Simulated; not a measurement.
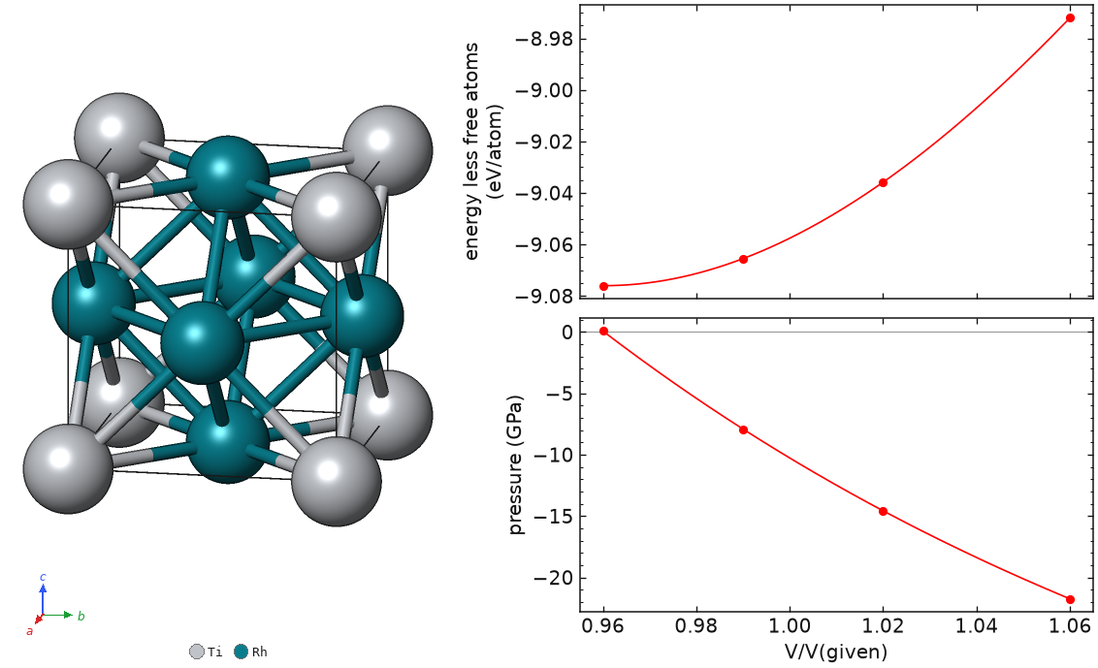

The figure shows the energy less free atoms and pressure against V/V(given) for TiRh₃, space group Pm-3m (No. 221). The conventional cell is drawn beside the plot.

Cell as given: a = 3.822 Å, b = 3.822 Å, c = 3.822 Å, α = 90.00°, β = 90.00°, γ = 90.00°; 4 atoms.

Computed with an electronic-structure code: periodic Kohn-Sham DFT of a crystal at fixed atoms, scaled to the stated factor times the given cell; pressure positive in compression, energy less spherical unpolarised free atoms. Level: LDA.

method all-electron LAPW; relativity scalar; k mesh 10×10×10; occupations Fermi–Dirac; smearing width 0.03 eV; basis error target 1 (meV/atom); nucleus Gaussian.

V(given) is 13.96 Å³/atom.

Read off the course of the energy less free atoms.

It rises from −9.0760 eV/atom at V/V(given) 0.96 to −8.9720 eV/atom at 1.06.

What does the pressure do across the range?

It falls from 0.1 GPa at V/V(given) 0.96 to −21.7 GPa at 1.06.

Timing: 4 timed runs behind this (inputs of 4 atoms) needed 1.9 to 2 min of wall time each, on one thread of Arm Neoverse V1. The hosts were shared, so the times are rough. The program was a development build.
